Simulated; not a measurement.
GeS and related structures: several calculations on one system

## 1. Relaxation

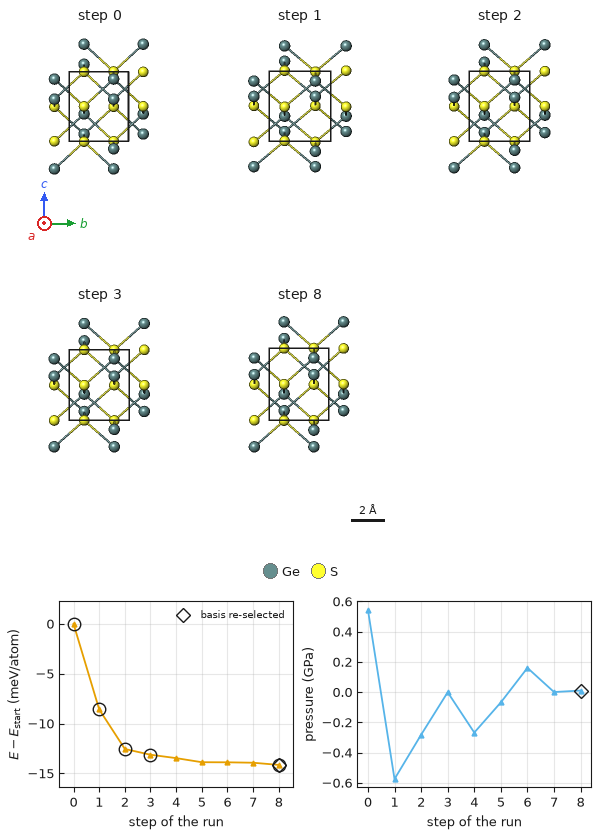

Frames of a relaxation of solid GeS (set up in Pnma), marked on the history of the run. Style: ball-and-stick. Shown: the cell of the calculation, along the a axis.

These are results of an electronic-structure code, DFT PBE, scalar-relativistic, plane waves, PAW, not measurements. Settings: plane-wave cutoff 420 eV; k-point mesh 4 × 8 × 6; occupations gaussian; smearing width 0.02 eV; no spin polarisation; cell and atoms relaxed; force threshold 0.005 eV/Å; at most 80 steps.

What happens along the run?

The largest moves relative to the cell, 0.14 Å, are those of Ge atoms. By element the largest moves are Ge 0.14 Å, S 0.05 Å. The volume changes by +7.4 %, with a 10.440 → 10.781 Å (+3.3 %), b 3.650 → 3.668 Å (+0.5 %), c 4.300 → 4.450 Å (+3.5 %). Among the contacts that change: Ge–S 2.497 → 2.460 Å, Ge–S 2.457 → 2.462 Å. Among the angles between lasting bonds that change: S–Ge–S 93.9° → 96.4°, Ge–S–Ge 93.9° → 96.4°, Ge–S–Ge 103.8° → 106.1°. The space group stays Pnma (No. 62). Over 7 accepted moves (8 points after the start) the energy falls by 14.1 meV per atom. Largest force component: 0.34 eV/Å at the start, 0.00089 eV/Å at the end. The pressure goes from 0.55 to 0.01 GPa. At 1 point the geometry stayed and the basis and grid were re-selected for the new cell (energy shift of 0.2 meV per atom at most each time). Energy changes below include the shifts from bases selected anew. From step 0 to 1: Ge atoms move most (0.18 Å), volume +9.7 %, energy −8.6 meV per atom. From step 1 to 2: Ge atoms move most (0.07 Å), volume −2.2 %, energy −4.0 meV per atom. From step 2 to 3: volume −1.0 %, energy −0.6 meV per atom. From step 3 to 8: Ge atoms move most (0.04 Å), volume +1.1 %, energy −1.0 meV per atom.

## 2. Relaxation

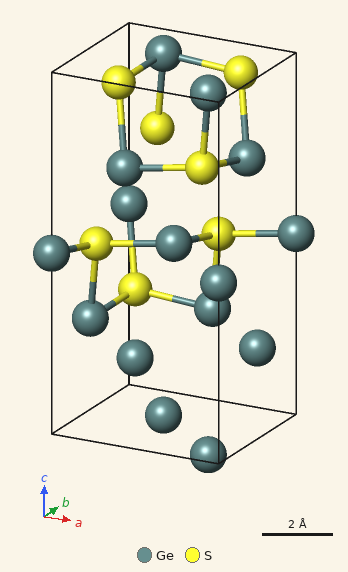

Starting structure of a defect cell of composition Ge$_{8}$S$_{7}$ (cell charge +2). A ball-and-stick model of the cell of the calculation (origin shifted), seen slightly off an axis.

Case: S vacancy, atoms relaxed.

Computed with DFT PBE, scalar-relativistic, plane waves, PAW.

Input file:
```yaml
crystal:
  lattice:
    - [0.0, 3.6678294523, 4.4504162726]
    - [0.0, 3.6678294523, -4.4504162726]
    - [-10.7805122337, 0.0, 0.0]
  atoms:
    - { symbol: Ge, position: [0.1924601852, 0.0575398148, 0.8740951673] }
    - { symbol: Ge, position: [0.6924601852, 0.5575398148, 0.8740951673] }
    - { symbol: Ge, position: [0.8075398148, 0.9424601852, 0.1259048327] }
    - { symbol: Ge, position: [0.3075398148, 0.4424601852, 0.1259048327] }
    - { symbol: Ge, position: [0.6924601852, 0.0575398148, 0.6259048327] }
    - { symbol: Ge, position: [0.1924601852, 0.5575398148, 0.6259048327] }
    - { symbol: Ge, position: [0.3075398148, 0.9424601852, 0.3740951673] }
    - { symbol: Ge, position: [0.8075398148, 0.4424601852, 0.3740951673] }
    - { symbol: S, position: [0.8762798291, 0.3737201709, 0.1528823078] }
    - { symbol: S, position: [0.6237201709, 0.1262798291, 0.8471176922] }
    - { symbol: S, position: [0.1237201709, 0.6262798291, 0.8471176922] }
    - { symbol: S, position: [0.3762798291, 0.3737201709, 0.3471176922] }
    - { symbol: S, position: [0.8762798291, 0.8737201709, 0.3471176922] }
    - { symbol: S, position: [0.6237201709, 0.6262798291, 0.6528823078] }
    - { symbol: S, position: [0.1237201709, 0.1262798291, 0.6528823078] }
total_charge: 2
basis:
  ecutwfc: 420
kpoints:
  mp_grid: { grid: [4, 4, 2] }
hamiltonian:
  xc: pbe
scf:
  occupations: { method: gaussian, width: 0.05 }
output:
  forces: true
  stress: true
  eigenvalues: true
  write_density: true
  write_potential: true
  elf: true
  volumetric_format: npy
relax:
  adjacent_minimum: "off"
  f_tol: 0.02
  max_steps: 50
```

Command:
```bash
dft run input.yaml --threads 4 --pin off --max-ram 9216MiB --backend cpu --events-out ev --progress --plain --runs-dir out
```

> Predict the outcome.

Ge7 moves most: 0.86 Å along [−2 2 3]. Largest moves by element: Ge 0.86 Å, S 0.16 Å. The lattice vectors keep their values. Near-neighbour distances that change, for instance: Ge7–S15 3.422 → 2.537 Å, Ge1–S15 2.462 → 2.596 Å, Ge3–S13 2.462 → 2.367 Å, Ge3–S9 2.460 → 2.393 Å. New near contacts form: Ge7–S15 (3.42 → 2.54 Å). Among the angles between lasting bonds that change: Ge4–S12–Ge7 106.1° → 117.3°, Ge3–S9–Ge4 96.4° → 86.0°, Ge5–S15–Ge6 96.4° → 102.9°. After 8 accepted moves (9 points after the start) the energy has fallen by 0.626 eV per cell of the calculation. Largest force component: 0.47 eV/Å at the start, 0.019 eV/Å at the end. The line search rejected the trial step at point 8 of the run, counted from 0. Cost: 2.2 min on 4 threads of Arm Neoverse V1, with other jobs on the host, peak memory 1.1 GiB.

History of the run:

```tsv
step	E − E(0), meV/atom	largest force component, eV/Å	note
0	0.00	0.4711	
1	-19.84	0.4985	
2	-29.29	0.4296	
3	-33.68	0.2794	
4	-36.98	0.2111	
5	-39.02	0.2155	
6	-40.92	0.1728	
7	-41.67	0.0336	
8	-41.63	0.0511	rejected
9	-41.76	0.0193
```

The end point in the same view:

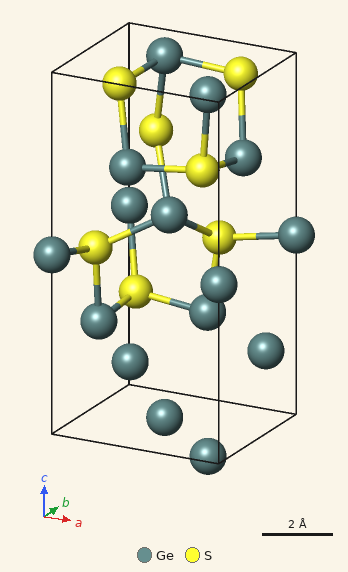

Limits of the set-up: the periodic images lie only 5.8 Å apart, so the values are limited by the cell's size; the cell is charged, on a uniform background, and energies carry no finite-size correction.

## 3. Vacancy jump

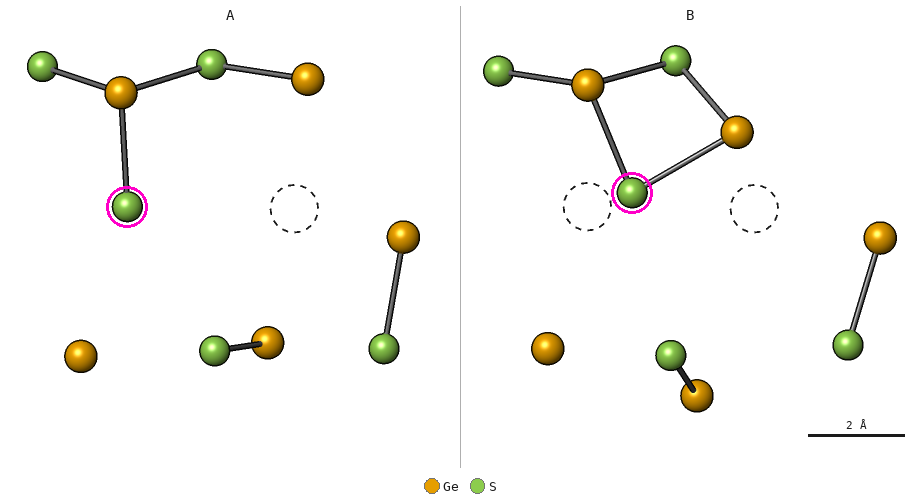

A vacancy jump of sulfur in GeS (Pnma phase), in a cell of charge +2 (on a uniform background) with 15 atoms, whose images lie 5.8 Å apart. One frame is the relaxed vacancy; in the other the neighbouring S atom (ringed) was set half-way along its jump of 3.56 Å and all atoms were relaxed in the symmetry of that start. Dashed circles mark empty sites. Style: ball-and-stick. Shown: the slice 3.8 Å thick through the jump, out to 5.0 Å from its middle, across the jump.

All numbers below come from DFT PBE, scalar-relativistic, plane waves, PAW. Settings: plane-wave cutoff 420 eV; k-point mesh 4 × 4 × 2; occupations gaussian; smearing width 0.05 eV; no spin polarisation; atoms relaxed in a fixed cell; force threshold 0.02 eV/Å.

Question: What does the half-way point cost?

Answer: Frame B is the half-way start after relaxation. It lies 0.13 eV below the relaxed vacancy. The atom slides 0.22 of the jump length along the path, so the half-way point isn't stationary and this energy isn't the barrier. There it has 4 Ge as nearest neighbours, the closest at 2.47 Å. The gap on the mesh is 0.48 eV with the relaxed vacancy and 0.91 eV half-way.

Limits of the set-up: the periodic images lie only 5.8 Å apart, so the values are limited by the cell's size; the cell is charged, on a uniform background, and energies carry no finite-size correction.
